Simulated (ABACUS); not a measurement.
**Energy of Cu along an even scaling of the cell**

System: Cu (I4/mmm, 1 atom in the cell).
Method: Kohn-Sham DFT of a periodic cell, PBEsol, PseudoDojo NC SR 0.4.1 PBEsol standard, no spin polarisation (ABACUS 3.10.1).

The 7 runs differ only in the geometry, by an even scaling of the cell at fixed fractional positions. The structure derives from a Materials Project entry.

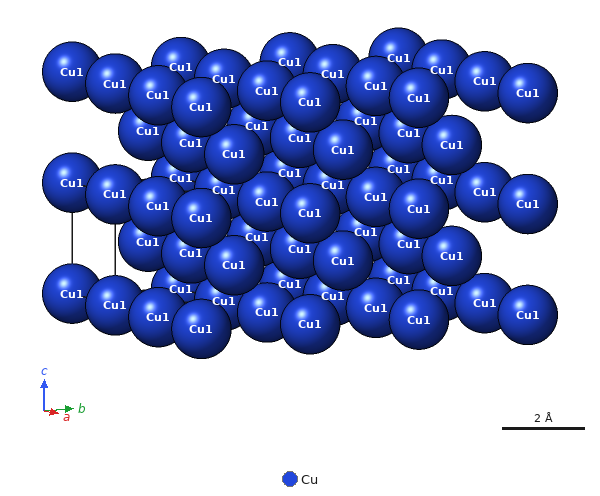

Figure 1. The structure of run 4 (spheres-only view of the cell 2 times as large as that of the calculation, set on its symmetry axes, repeated 3 × 3 × 2, seen slightly off an axis; atoms are numbered from 1 in the order of the input). An atom can appear more than once, as a periodic image.

**Input file of run 4**
```
INPUT_PARAMETERS
suffix              Cu
calculation         scf
basis_type          pw
pseudo_dir          ./
symmetry            1
dft_functional      pbesol
ecutwfc             92
pseudo_rcut         7
nspin               1
nbands              14
ks_solver           dav
smearing_method     fd
smearing_sigma      0.00367493
scf_thr             1e-08
scf_nmax            100
mixing_type         broyden
mixing_beta         0.7
cal_force           1
cal_stress          1
kpar                4
```

**File STRU of run 4**
```
ATOMIC_SPECIES
Cu 63.5460 Cu.upf

LATTICE_CONSTANT
1.8897261246

LATTICE_VECTORS
-1.4427933200 1.4427933200 1.3760814500
1.4427933200 -1.4427933200 1.3760814500
1.4427933200 1.4427933200 -1.3760814500

ATOMIC_POSITIONS
Direct

Cu
0.0
1
0.0000000000 0.0000000000 0.0000000000 1 1 1
```

**File KPT of run 4**
```
K_POINTS
0
Gamma
13 13 13 0 0 0
```

Command:
```bash
OMP_NUM_THREADS=1 mpirun -np 4 abacus > log
```

Lattice vectors (Å) and fractional positions of run 4:
```
  -1.442793    1.442793    1.376081
   1.442793   -1.442793    1.376081
   1.442793    1.442793   -1.376081
Cu  0.000000  0.000000  0.000000
```

Run 5 differs from it as follows:
```diff
--1.4427933200 1.4427933200 1.3760814500
-1.4427933200 -1.4427933200 1.3760814500
-1.4427933200 1.4427933200 -1.3760814500
+-1.4523485211 1.4523485211 1.3851948378
+1.4523485211 -1.4523485211 1.3851948378
+1.4523485211 1.4523485211 -1.3851948378
```

**Results, with one run withheld**

```tsv
run	volume per atom (Å³)	free energy per atom, from the lowest run given (meV)	pressure (GPa)
1	10.771	16.68	10.07
2	11.000	5.48	5.75
3	11.229	0.14	1.93
4	11.458	0.00	−1.44
5	11.687	?	?
6	11.916	12.99	−7.38
7	12.146	25.10	−9.75
```

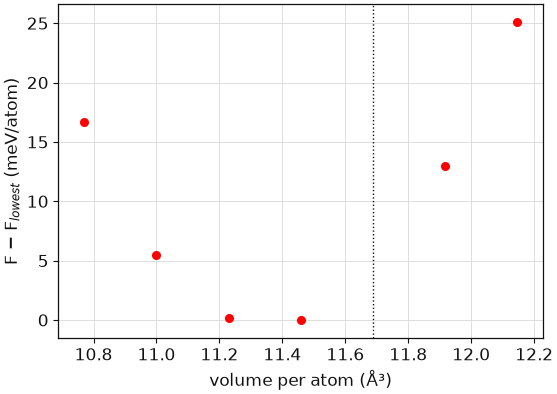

Figure 2. Free energy per atom of the runs given; the dotted line marks run 5.

Estimate the energy of run 5 from the others.

A cubic polynomial in V^(−2/3) (the Birch–Murnaghan form), fitted to the 6 runs given, misses them by at most 0.01 meV per atom. With x = V^(−2/3) − 0.19739 Å⁻², it reads F = −0.39698 − 431.57 x + 3.407e+05 x² + 1.0427e+06 x³ (meV per atom). At run 5 it gives 4.47 meV per atom, and the run itself gives 4.46. The slope of the fit gives a pressure −dF/dV of −4.59 GPa there, and the run prints −4.71 GPa. The two needn't agree exactly: the fit is approximate, and the printed stress carries an error of its own. The fit has its minimum at 11.348 Å³ per atom, where V d²F/dV² gives 169 GPa. Cell shape and fractional positions are held, so this is the stiffness under even scaling; the relaxed bulk modulus wasn't computed.

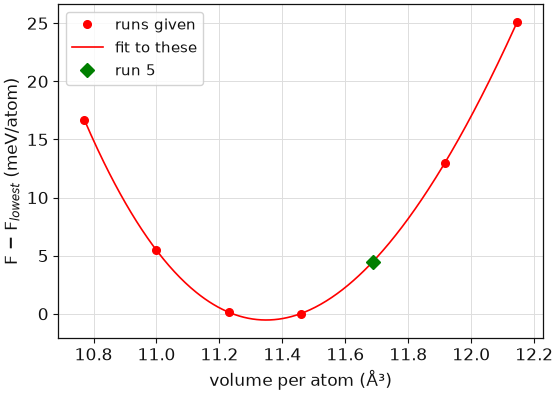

Figure 3. The fit and the withheld run.

**Some lines of the output (run 5)**
```
[...]
                             Volume (A^3) = 11.6872
 E_Fermi        1.3950457023         18.9805705219
 E_Fermi        1.2026569591         16.3629873826
 E_Fermi        1.2760436961         17.3614651634
 E_Fermi        1.2788530652         17.3996885914
 E_Fermi        1.2784634705         17.3943878842
 E_Fermi        1.2777510942         17.3846955075
 E_Fermi        1.2776198329         17.3829096049
 E_KS(sigma->0) -378.9136828799      -5155.3851373318
 E_Fermi        1.2776352420         17.3831192569
 final etot is -5155.3864774 eV
 EFERMI = 17.383119257 eV
 TOTAL-PRESSURE: -47.126473 KBAR
 !FINAL_ETOT_IS -5155.3864774219982792 eV
```

Timing: 7 timed runs behind this (PBEsol equation of state) took 12 to 27 s of wall time each (median 25 s), on 4 MPI ranks of Intel Xeon Platinum 8259CL (Skylake/Cascade Lake). The hosts were shared, so the times are rough.
